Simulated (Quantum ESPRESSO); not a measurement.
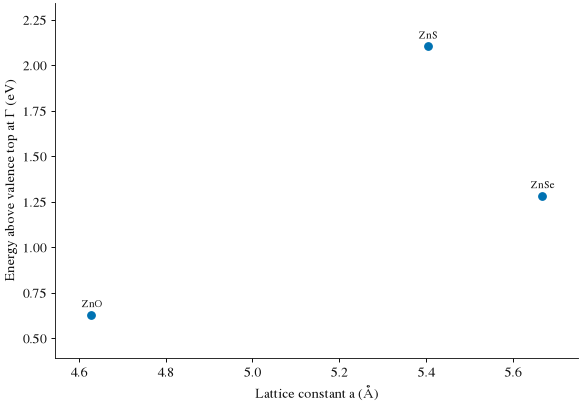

Lowest conduction level at Γ, counted from the valence-band top at Γ, for three zincblende crystals against the lattice constant, each in its database cell. All by Quantum ESPRESSO with PBE, without spin-orbit coupling, no moments; potentials: SSSP 1.3 efficiency PBE.

How does the value at Γ change from O to Se?

ZnO 0.63, ZnS 2.11 and ZnSe 1.28 eV: it doesn't move in one direction down the group.

| compound | a (Å) | k mesh | Γ (eV) |
| --- | --- | --- | --- |
| ZnO | 4.629 | 10×10×10 | 0.63 |
| ZnS | 5.404 | 9×9×9 | 2.11 |
| ZnSe | 5.668 | 8×8×8 | 1.28 |

LDA, GGA and most meta-GGA functionals understate gaps. The usual form of ZnO is wurtzite. ZnSe: spin-orbit coupling is left out, which matters for Se. The cells aren't all at rest for this functional, so they lie at different pressures.

Cost: 3 timed runs behind this (PBE single point; inputs of 2 atoms) took 23 to 60 s of wall time each, on one thread of AMD EPYC 7R43 (Zen 3) or Intel Xeon Platinum 8375C (Ice Lake). The hosts were shared with other jobs, which can slow a run. The version of Quantum ESPRESSO was 7.5.
